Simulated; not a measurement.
A series of calculations on TaN

**1. Relaxation**

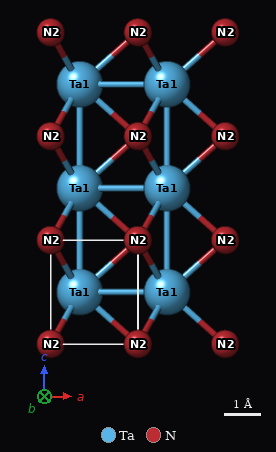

This is the input geometry for a relaxation of crystalline TaN (set up in P-6m2). The picture is a ball-and-stick view of the cell of the calculation, repeated 2 × 1 × 3 with one cell outlined, seen along the b axis.

Case: biaxial strain in the a-b plane of -3.0 %; c and atoms relaxed.

All numbers below come from an electronic-structure code, DFT PBEsol, scalar-relativistic, plane waves, PAW.

Input file:
```yaml
crystal:
  lattice:
    - [2.8362693734, 0.0, 0.0]
    - [-1.4181346867, 2.4562813293, 0.0]
    - [0.0, 0.0, 2.9224007402]
  atoms:
    - { symbol: Ta, position: [0.3333333333, 0.6666666667, 0.5] }
    - { symbol: "N", position: [0.0, 0.0, 0.0] }
basis:
  ecutwfc: 420
kpoints:
  mp_grid: { grid: [24, 24, 18] }
hamiltonian:
  xc: pbesol
scf:
  occupations: { method: gaussian, width: 0.1 }
output:
  forces: true
  stress: true
  eigenvalues: true
relax:
  adjacent_minimum: "off"
  f_tol: 0.008
  max_steps: 40
  cell: { stress_tol: 0.015, fix: [a, b, gamma] }
```

Launched with:
```bash
dft run input.yaml --threads 1 --pin off --max-ram 2560MiB --backend cpu --events-out ev --progress --plain --runs-dir out
```

### Where does the relaxation end?

The energy falls by 0.9 meV per atom in 4 accepted moves (6 points after the start). All forces vanish by symmetry, so only the cell relaxes. The pressure goes from 16.14 to 18.67 GPa. The SCF was repeated twice at an unchanged geometry on a basis and grid sized afresh for the cell, which shifted the energy by 0.2 meV per atom at most. No atom moves by more than 0.005 Å relative to the cell. The drawn cell changes as follows: a = b unchanged at 2.836 Å, c 2.922 → 2.906 Å (−0.6 %); the volume changes by −0.6 %. Among the contacts that change: Ta1–Ta1 2.922 → 2.906 Å, Ta1–N2 2.195 → 2.189 Å. The space group stays P-6m2 (No. 187).

**2. Relaxation**

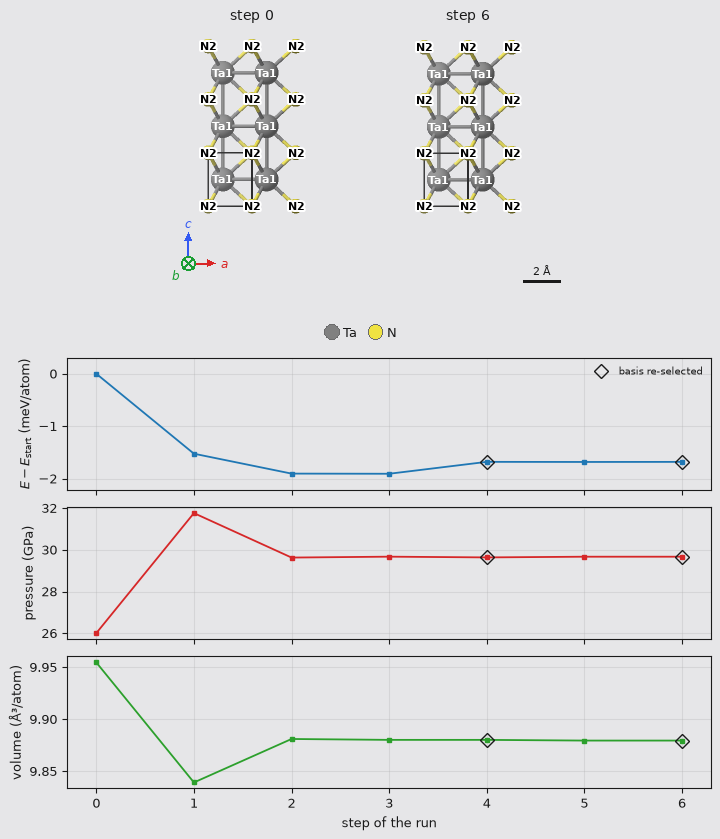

First and last geometry of a relaxation of crystalline TaN (set up in P-6m2), with the history of the run. A ball-and-stick model of the cell of the calculation, repeated 2 × 1 × 3 with one cell outlined, seen along the b axis.

Case: biaxial strain in the a-b plane of -4.5 %; c and atoms relaxed.

Computed with an electronic-structure code, DFT PBEsol, scalar-relativistic, plane waves, PAW. (plane-wave cutoff 420 eV; k-point mesh 24 × 24 × 18; occupations gaussian; smearing width 0.1 eV; no spin polarisation; cell relaxed at fixed a, b, gamma; force threshold 0.008 eV/Å; at most 40 steps)

**Read the history and describe the run.**

It converged. No atom moves by more than 0.005 Å relative to the cell. Cell: a = b unchanged at 2.792 Å, c 2.948 → 2.926 Å (−0.8 %). Volume −0.8 %. Near-neighbour distances that change, for instance: Ta1–Ta1 2.948 → 2.926 Å, Ta1–N2 2.185 → 2.177 Å. The space group stays P-6m2 (No. 187). Over 4 accepted moves (6 points after the start) the energy falls by 1.7 meV per atom. All forces vanish by symmetry, so only the cell relaxes. The pressure goes from 26.01 to 29.67 GPa. At 2 points the geometry stayed and the basis and grid were re-selected for the new cell (energy shift of 0.2 meV per atom at most each time). The run took 83 s on 1 thread of Intel(R) Xeon(R) Platinum 8488C (Sapphire Rapids), with other jobs on the host, peak memory 0.57 GiB.

**3. A change**

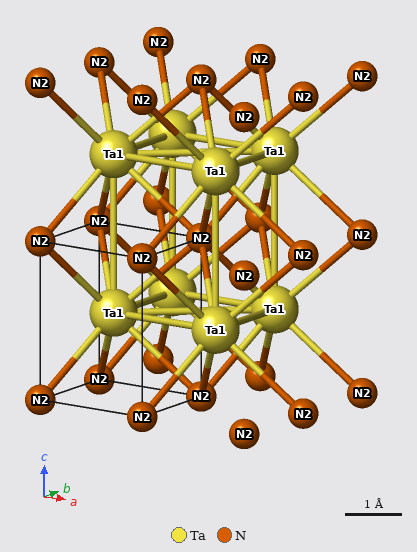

This is solid TaN (set up in P-6m2). A ball-and-stick model of the cell of the calculation, repeated 2 × 2 × 2 with one cell outlined, seen slightly off an axis.

Computed with an electronic-structure code, DFT PBEsol, scalar-relativistic, plane waves, PAW. Set-up: plane-wave cutoff 420 eV; k-point mesh 24 × 24 × 18; occupations gaussian; smearing width 0.1 eV; no spin polarisation.

The variant: Biaxial strain in the a–b plane, +4.5 %, is applied. The c axis and the atoms are relaxed.

Input file:
```yaml
crystal:
  lattice:
    - [3.0555685518, 0.0, 0.0]
    - [-1.5277842759, 2.6461999888, 0.0]
    - [0.0, 0.0, 2.7932179963]
  atoms:
    - { symbol: Ta, position: [0.3333333333, 0.6666666667, 0.5] }
    - { symbol: "N", position: [0.0, 0.0, 0.0] }
basis:
  ecutwfc: 420
kpoints:
  mp_grid: { grid: [24, 24, 18] }
hamiltonian:
  xc: pbesol
scf:
  occupations: { method: gaussian, width: 0.1 }
output:
  forces: true
  stress: true
  eigenvalues: true
relax:
  adjacent_minimum: "off"
  f_tol: 0.008
  max_steps: 40
  cell: { stress_tol: 0.015, fix: [a, b, gamma] }
```

Command:
```bash
dft run input.yaml --threads 1 --pin off --max-ram 2560MiB --backend cpu --events-out ev --progress --plain --runs-dir out
```

> What does the calculation give for the changed structure?

The energy rises by 101 meV per atom. The pressure goes from 0.0 to −20.7 GPa. The principal stresses (compression positive) are 0.0 GPa along c and −31.1 GPa across it. The drawn cell changes as follows: a = b 2.924 → 3.056 Å (+4.5 %), c 2.871 → 2.829 Å (−1.5 %); the volume changes by +7.6 %. No atom moves by more than 0.005 Å relative to the cell. Some distances before and after: Ta–Ta 2.924 → 3.056 Å, N–Ta 2.216 → 2.261 Å, Ta–Ta 2.871 → 2.829 Å. The space group stays P-6m2 (No. 187).

Drawn alike, the variant:

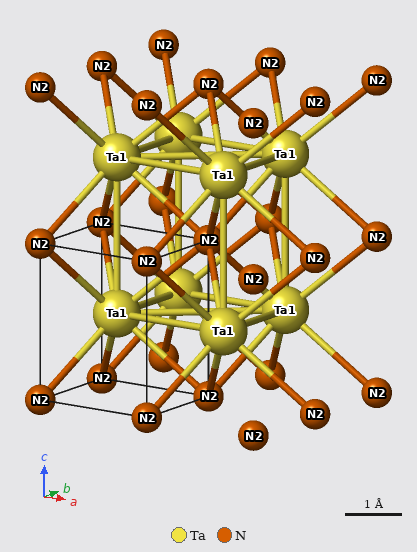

**4. Scan**

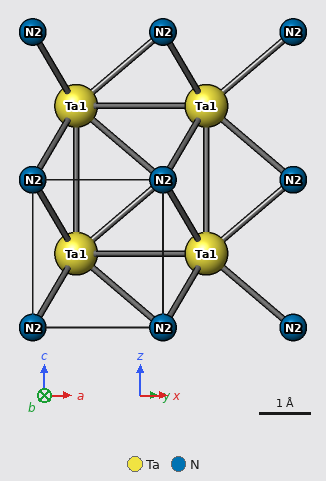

Energy scan for solid TaN (P-6m2), in which the ratio of the cell's length along z to its lengths across, counted as 1 for the reference, is changed at fixed volume (a c/a path), with the atoms kept at their fractional coordinates. x, y and z are the Cartesian axes of the input. The picture shows the reference cell. A ball-and-stick model of the cell of the calculation, repeated 2 × 2 × 2 with one cell outlined, seen along the b axis.

Computed with DFT PBE, scalar-relativistic, plane waves, PAW. Settings: plane-wave cutoff 420 eV; k-point mesh 24 × 24 × 22; occupations gaussian; smearing width 0.15 eV; no spin polarisation. Energies (free energies at the smearing named) are counted from the relaxed crystal.

Input
```yaml
crystal:
  lattice:
    - [2.9501846798, 0.0, 0.0]
    - [-1.4750923399, 2.5549348785, 0.0]
    - [0.0, 0.0, 2.8977716016]
  atoms:
    - { symbol: Ta, position: [0.3333333333, 0.6666666667, 0.5] }
    - { symbol: "N", position: [0.0, 0.0, 0.0] }
basis:
  ecutwfc: 420
kpoints:
  mp_grid: { grid: [24, 24, 22] }
hamiltonian:
  xc: pbe
scf:
  occupations: { method: gaussian, width: 0.15 }
output:
  forces: true
  stress: true
  eigenvalues: true
  write_density: true
  write_potential: true
  elf: true
  volumetric_format: npy
```

Launched with:
```bash
dft run input.yaml --threads 1 --pin off --max-ram 2560MiB --backend cpu --events-out ev --progress --plain --runs-dir out
```

Give the energy at each point (the relative ratio: 0.85, 0.92, 0.96, 1.00, 1.05, 1.10, 1.20).

Answer.
```
axial ratio over its reference value  E − E(ref) (meV/atom)
                                0.85                    395
                                0.92                    101
                                0.96                     24
                                1.00                      0
                                1.05                     33
                                1.10                    127
                                1.20                    463
```

The lowest computed point lies at the relative ratio 1.00 (0 meV/atom). At the ends of the scan the energy is 395 meV/atom (0.85) and 463 meV/atom (1.20). The distortion keeps the space group P-6m2. At the relative ratio 1.20 the cell of the drawing goes a 2.950 → 2.776 Å, b 2.950 → 2.776 Å, c 2.898 → 3.272 Å.

The computed profile:

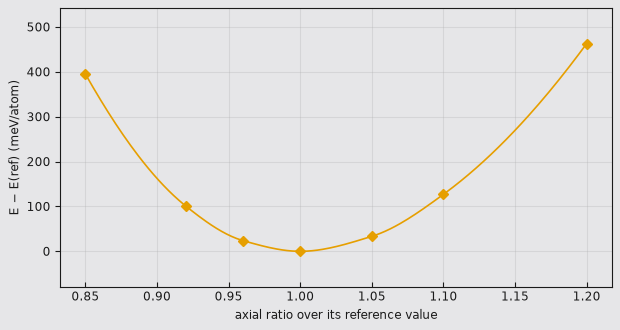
